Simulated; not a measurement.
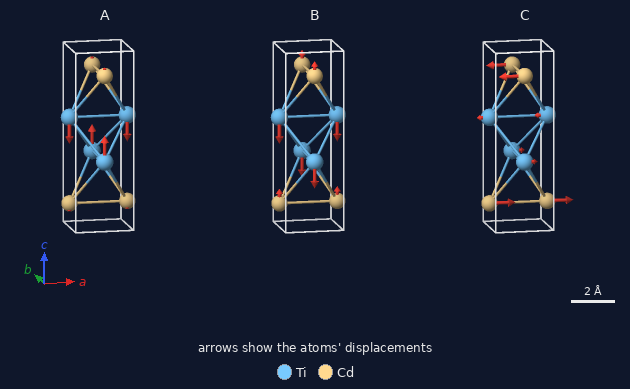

Three optical modes of a crystal of TiCd at 0.98 times its rest volume at the zone centre, in no order (one member of each degenerate set). The red arrows are the displacements of the atoms (eigenvector over the root of the mass), of arbitrary overall length and sign. The picture is a ball-and-stick view of the cell of the calculation, seen slightly off an axis.

Method: DFT LDA, scalar-relativistic, plane waves, PAW. (plane-wave cutoff 420 eV; k-point mesh 14 × 14 × 6; occupations fermi dirac; smearing width 0.15 eV; no spin polarisation)

The frequencies depend somewhat on the k-mesh and the smearing.

Question: Rank the modes by frequency, softest first.

Answer: C (71 cm⁻¹), B (168 cm⁻¹), A (282 cm⁻¹). C, E_g: All motion is along a; atoms of one kind move against one another, with no net shift of any sublattice; the kinetic energy is shared as Cd 96 %, Ti 4 %. B, A₂u: The Ti sublattice moves against the Cd sublattice, along c; the kinetic energy is shared as Ti 70 %, Cd 30 %. A, A₁g: All motion is along c; atoms of one kind move against one another, with no net shift of any sublattice; the kinetic energy is shared as Ti 98 %, Cd 2 %. The crystal is metallic in this run.

Timing: a run of the LDA phonon calculation behind this took 99 s of wall time on one thread of AMD EPYC 9R45 (Zen 5), with a peak memory of 2.1 GiB. Command: `dft run input.yaml --threads 1 --pin off --max-ram 3072MiB --backend cpu --events-out ev --progress --plain --runs-dir out`. The host was shared, so the time is rough. The program was a development build.
